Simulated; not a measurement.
Geometry relaxation of SnO$_{2}$ (part 2 of 2)

Continued. System: SnO$_{2}$ (P4₂/mnm, 6 atoms in the cell). Method: DFT PBE, scalar-relativistic, plane waves, PAW, no spin polarisation; cutoff 420 eV, 6×6×8 k-mesh, Gaussian smearing of 0.02 eV. The structure derives from a Materials Project entry. It belongs to a series of runs on one base structure; here: uniaxial strain along c, a, b and atoms relaxed: -1.5 %.

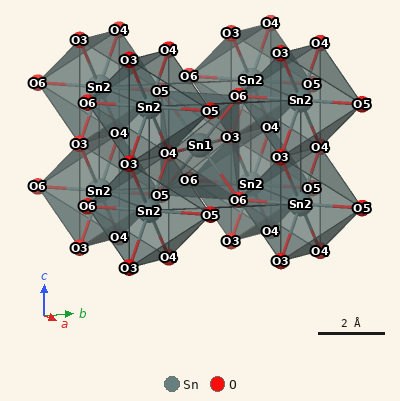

Fig. 1: The geometry at step 4 of the log (polyhedral view of the cell of the calculation, seen slightly off an axis; polyhedra are completed across the faces of the cell; atoms are numbered from 1 in the order of the input).

```
basis re-selected at this cell: Δ(F+E_penalty+E_count) = -1.017e-4 eV, ΔP = +0.001 GPa vs the last step (what re-selecting the basis moved, of the pressure what is left beyond the Pulay correction that the steps carried, after the strain that the cell walked since its last selection, with what the two solves' SCF thresholds leave and, on support functions, any second-order correction that the steps lacked; it is no measure of the basis error at this ecutwfc). This SCF's stress stands 2.30e-3 GPa from its target on what of the cell is left free (relax.cell.stress_tol is 1.50e-2 GPa) and its largest allowed force component is 5.20e-5 eV/Å (relax.f_tol is 8.00e-3 eV/Å): within both
SCF converged after 5 iterations
Free energy (F): -14317.953717 eV
Harris-Foulkes:  -14317.953717 eV  (|F-HF|=3.64e-12)
Internal energy: -14317.953717 eV  (E = F + TS)
E sigma→0 (E₀):  -14317.953717 eV
Fermi energy:    9.188627 eV
--- Per-component energies (eV) ---
  E_band       = -152.712143
  E_kinetic    = 1078.969564
  E_local      = -2972.116560  (includes V_loc(G=0)·N_el)
  E_nonlocal   = 133.964143
  E_hartree    = 1529.025763
  E_xc         = -1053.491494
  E_vxc        = -562.000083  (∫ρ·V_xc dr)
  E_paw        = -8928.617679  (= ΣΔE_a)
  E_vpaw       = -889.590653  (= ΣTr[D̂ρ^β])
  E_aug_tail   = 0.009868  (compensation charges beyond the density's cutoff)
  E_ewald      = -4105.697323
  E_smearing   = -0.000000  (= −TS)
  E_closure    = -0.000000  (closes the sum)
  Σ components = -14317.953717   (vs F -14317.953717, Δ=0.00e0)
--- Forces (eV/Å), atoms counted from 1 ---
  atom   1  Sn     0.00000000     0.00000000     0.00000000
  atom   2  Sn     0.00000000     0.00000000     0.00000000
  atom   3  O     -0.00005196     0.00005196    -0.00000000
  atom   4  O      0.00005196    -0.00005196     0.00000000
  atom   5  O      0.00005196     0.00005196     0.00000000
  atom   6  O     -0.00005196    -0.00005196    -0.00000000
  max |Σ_I F_I| component: 1.73e-18 eV/Å
--- Stress (GPa, compression-positive) ---
        0.002295      -0.000000       0.000000
       -0.000000       0.002295       0.000000
        0.000000       0.000000       4.439846
  P = ⅓ Tr σ = 1.4815 GPa (14.815 kbar)
--- Band table (eV; the first three rows and the last of 50) ---
  k-point 0: bands = ["-12.2681", "-11.6269", "-11.3811", "-11.3526", "-11.3526", "-11.2607", "-11.2499", "-11.1807", "-11.1570", "-11.1570", "-9.9026", "-8.2041", "-8.2041", "-6.6752", "0.7755", "4.8032", "4.8032", "5.1299", "5.8597", "6.7604", "6.8508", "7.5901", "7.5901", "8.0263", "8.0263", "8.7923", "9.5849", "14.7242", "15.0253", "15.0253", "18.9745", "19.2014"]
  k-point 1: bands = ["-12.1977", "-11.5492", "-11.4861", "-11.4861", "-11.3552", "-11.2692", "-11.2446", "-11.1807", "-11.1757", "-11.1757", "-9.8191", "-7.9808", "-7.9808", "-6.7734", "0.7828", "4.9443", "4.9443", "4.9617", "5.8424", "5.9610", "6.6177", "7.0307", "7.0307", "8.0587", "8.0587", "8.6757", "10.5853", "14.9952", "15.6595", "15.6595", "18.0684", "19.9824"]
  k-point 2: bands = ["-12.0140", "-11.7642", "-11.7642", "-11.4076", "-11.2859", "-11.2715", "-11.2306", "-11.2125", "-11.2125", "-11.1819", "-9.5390", "-7.4817", "-7.4817", "-7.0854", "0.8468", "4.2537", "4.7029", "5.2809", "5.2809", "6.0359", "6.0359", "6.1862", "6.2549", "7.9715", "7.9715", "8.3429", "12.1528", "15.3373", "17.0472", "17.0472", "17.3911", "20.0489"]
  k-point 49: bands = ["-12.0931", "-12.0931", "-11.5954", "-11.5954", "-11.2628", "-11.2628", "-11.1928", "-11.1928", "-11.1413", "-11.1413", "-8.1838", "-8.1838", "-6.8828", "-6.8828", "1.0572", "1.0572", "3.9888", "3.9888", "6.2617", "6.2617", "6.2885", "6.2885", "7.8588", "7.8588", "7.9815", "7.9815", "13.1669", "13.1669", "17.4369", "17.4369", "19.4182", "19.4182"]
--- Relaxed structure (4 steps of the walk, 4 accepted, 2 SCFs on fresh bases) ---
  F+E_penalty+E_count = -14317.95371703 eV   max|allowed force component| = 5.196e-5 eV/Å   (the final SCF, on the basis selected at the relaxed cell)
  cell:  # Å, volume = 75.1579 Å³
    - [4.8542313326743525, 3.2805982408729286e-128, 4.581097799191194e-113]
    - [3.2805982408729286e-128, 4.8542313326743525, 6.058192826606403e-130]
    - [3.015664858621591e-113, 3.9880133572297595e-130, 3.189579966]
  atoms:
    - { symbol: Sn, position: [0.5, 0.5, 0.5] }
    - { symbol: Sn, position: [-2.890285487907913e-20, 1.4917602518234405e-20, 3.616625343330618e-36] }
    - { symbol: O, position: [0.19382830697214867, 0.8061716930278514, 0.5] }
    - { symbol: O, position: [0.8061716930278514, 0.19382830697214867, 0.5] }
    - { symbol: O, position: [0.3061716930278514, 0.3061716930278514, -3.931115322220614e-36] }
    - { symbol: O, position: [0.6938283069721488, 0.6938283069721488, -1.5724525560689955e-37] }
```

Trajectory as extended XYZ (Å, eV, eV/Å), 6 frames, from step=1 to step=6:
```
6
Lattice="4.8453 0.0000 0.0000 0.0000 4.8453 0.0000 0.0000 0.0000 3.1896" Properties=species:S:1:pos:R:3:forces:R:3 step=1 energy=-14317.95274 pressure_GPa=2.21
Sn    2.4226    2.4226    1.5948    0.0000   0.0000   0.0000
Sn    0.0000    0.0000    0.0000    0.0000   0.0000   0.0000
O     0.9372    3.9081    1.5948    0.0485  -0.0485   0.0000
O     3.9081    0.9372    1.5948   -0.0485   0.0485   0.0000
O     1.4855    1.4855    0.0000   -0.0485  -0.0485   0.0000
O     3.3598    3.3598    0.0000    0.0485   0.0485   0.0000
6
Lattice="4.8552 0.0000 0.0000 0.0000 4.8552 0.0000 0.0000 0.0000 3.1896" Properties=species:S:1:pos:R:3:forces:R:3 step=2 energy=-14317.95213 pressure_GPa=1.37
Sn    2.4276    2.4276    1.5948    0.0000   0.0000   0.0000
Sn    0.0000    0.0000    0.0000    0.0000   0.0000   0.0000
O     0.9412    3.9140    1.5948   -0.0036   0.0036   0.0000
O     3.9140    0.9412    1.5948    0.0036  -0.0036   0.0000
O     1.4864    1.4864    0.0000    0.0036   0.0036   0.0000
O     3.3688    3.3688    0.0000   -0.0036  -0.0036   0.0000
6
Lattice="4.8538 0.0000 0.0000 0.0000 4.8538 0.0000 0.0000 0.0000 3.1896" Properties=species:S:1:pos:R:3:forces:R:3 step=3 energy=-14317.95237 pressure_GPa=1.48
Sn    2.4269    2.4269    1.5948    0.0000   0.0000   0.0000
Sn    0.0000    0.0000    0.0000    0.0000   0.0000   0.0000
O     0.9408    3.9131    1.5948    0.0013  -0.0013   0.0000
O     3.9131    0.9408    1.5948   -0.0013   0.0013   0.0000
O     1.4862    1.4862    0.0000   -0.0013  -0.0013   0.0000
O     3.3677    3.3677    0.0000    0.0013   0.0013   0.0000
6
Lattice="4.8538 0.0000 0.0000 0.0000 4.8538 0.0000 0.0000 0.0000 3.1896" Properties=species:S:1:pos:R:3:forces:R:3 step=4 energy=-14317.95368 pressure_GPa=1.51
Sn    2.4269    2.4269    1.5948    0.0000   0.0000   0.0000
Sn    0.0000    0.0000    0.0000    0.0000   0.0000   0.0000
O     0.9408    3.9131    1.5948    0.0012  -0.0012   0.0000
O     3.9131    0.9408    1.5948   -0.0012   0.0012   0.0000
O     1.4862    1.4862    0.0000   -0.0012  -0.0012   0.0000
O     3.3677    3.3677    0.0000    0.0012   0.0012   0.0000
6
Lattice="4.8542 0.0000 0.0000 0.0000 4.8542 0.0000 0.0000 0.0000 3.1896" Properties=species:S:1:pos:R:3:forces:R:3 step=5 energy=-14317.95362 pressure_GPa=1.48
Sn    2.4271    2.4271    1.5948    0.0000   0.0000   0.0000
Sn    0.0000    0.0000    0.0000    0.0000   0.0000   0.0000
O     0.9409    3.9133    1.5948    0.0000   0.0000   0.0000
O     3.9133    0.9409    1.5948    0.0000   0.0000   0.0000
O     1.4862    1.4862    0.0000    0.0000   0.0000   0.0000
O     3.3680    3.3680    0.0000    0.0000   0.0000   0.0000
6
Lattice="4.8542 0.0000 0.0000 0.0000 4.8542 0.0000 0.0000 0.0000 3.1896" Properties=species:S:1:pos:R:3:forces:R:3 step=6 energy=-14317.95372 pressure_GPa=1.48
Sn    2.4271    2.4271    1.5948    0.0000   0.0000   0.0000
Sn    0.0000    0.0000    0.0000    0.0000   0.0000   0.0000
O     0.9409    3.9133    1.5948   -0.0001   0.0001   0.0000
O     3.9133    0.9409    1.5948    0.0001  -0.0001   0.0000
O     1.4862    1.4862    0.0000    0.0001   0.0001   0.0000
O     3.3680    3.3680    0.0000   -0.0001  -0.0001   0.0000
```

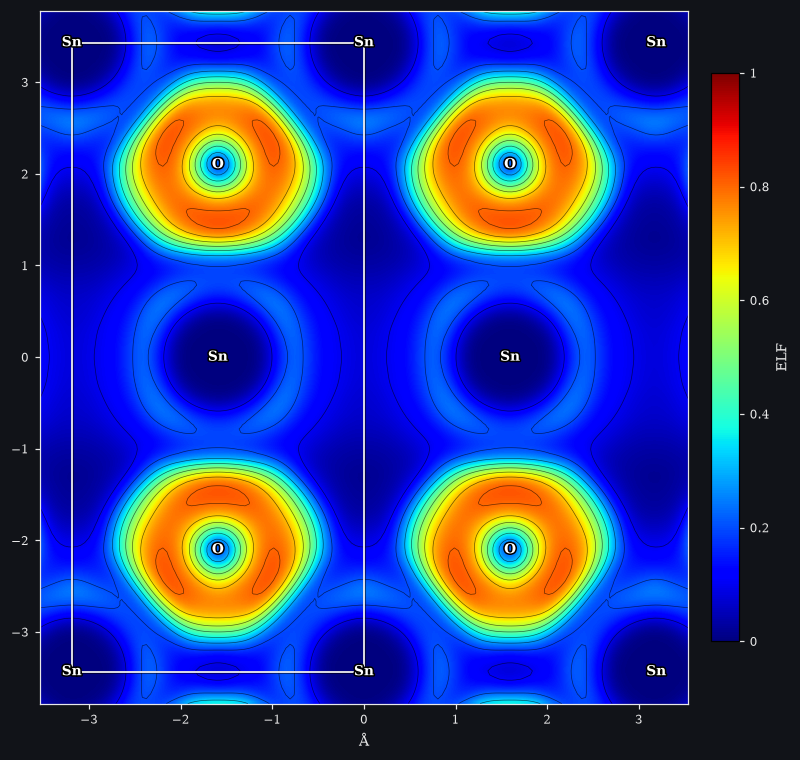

Fig. 2: Electron localisation function on the (11̄0) plane of the conventional cell. Atoms in the plane: Sn and O. Sn–O (2.08 Å): the ELF is about 0.25 at the midpoint. The plotted fields are those of the smooth pseudo-waves, so they aren't physical inside the PAW spheres.

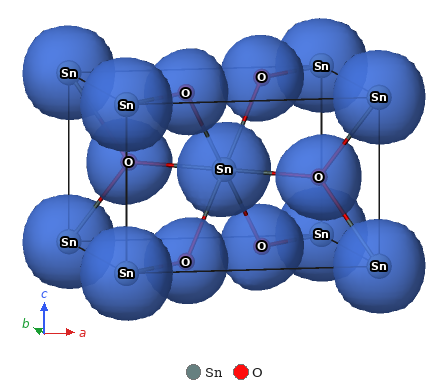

Fig. 3: Isosurface of the valence charge density (pseudo) at 0.8 e/Å³ (blue), seen slightly off an axis. Sticks mark near contacts. The outline is the cell set on symmetry axes. At this value the density breaks into separate islands; it holds about 75 % of the electrons treated as valence (semicore included). It is pinched off along the Sn–O (2.08 Å) contacts. On the grid the lowest density along these lines, outside the cores, is 0.65 e/Å³ (Sn–O, 2.08 Å).

The run was set up as follows.

The input:
```yaml
crystal:
  lattice:
    - [4.8452923145, 0.0, 0.0]
    - [0.0, 4.8452923145, 0.0]
    - [0.0, 0.0, 3.189579966]
  atoms:
    - { symbol: Sn, position: [0.5, 0.5, 0.5] }
    - { symbol: Sn, position: [0.0, 0.0, 0.0] }
    - { symbol: O, position: [0.1934234765, 0.8065765235, 0.5] }
    - { symbol: O, position: [0.8065765235, 0.1934234765, 0.5] }
    - { symbol: O, position: [0.3065765235, 0.3065765235, 0.0] }
    - { symbol: O, position: [0.6934234765, 0.6934234765, 0.0] }
basis:
  ecutwfc: 420
kpoints:
  mp_grid: { grid: [6, 6, 8] }
hamiltonian:
  xc: pbe
scf:
  occupations: { method: gaussian, width: 0.02 }
output:
  forces: true
  stress: true
  eigenvalues: true
  write_density: true
  write_potential: true
  elf: true
  volumetric_format: npy
relax:
  adjacent_minimum: "off"
  f_tol: 0.008
  max_steps: 40
  cell: { stress_tol: 0.015, fix: [c, angles] }
```

Command:
```bash
dft run input.yaml --threads 1 --pin off --max-ram 2560MiB --backend cpu --events-out ev --progress --plain --runs-dir out
```

Results in brief:

```json
{"quantity": "outcome", "value": "converged"}
{"quantity": "space group (tolerance 0.01 Å)", "value": "P4₂/mnm (136)"}
{"quantity": "electrons treated", "value": "52"}
{"quantity": "free energy", "value": "−14317.9537 eV"}
{"quantity": "Fermi energy", "value": "9.189 eV"}
{"quantity": "gap on the k-point mesh", "value": "0.79 eV"}
{"quantity": "pressure", "value": "1.48 GPa"}
{"quantity": "final volume", "value": "75.16 Å³"}
{"quantity": "largest force (length of the vector) at the end", "value": "under 0.001 eV/Å"}
{"quantity": "final cell", "value": "a = 4.854 Å, b = 4.854 Å, c = 3.190 Å, α = 90.00°, β = 90.00°, γ = 90.00°"}
{"quantity": "hardware", "value": "1 thread of AMD EPYC (Zen 3), 32 GiB of memory available, shared host"}
{"quantity": "wall time", "value": "27 s"}
{"quantity": "peak memory", "value": "0.43 GiB"}
```
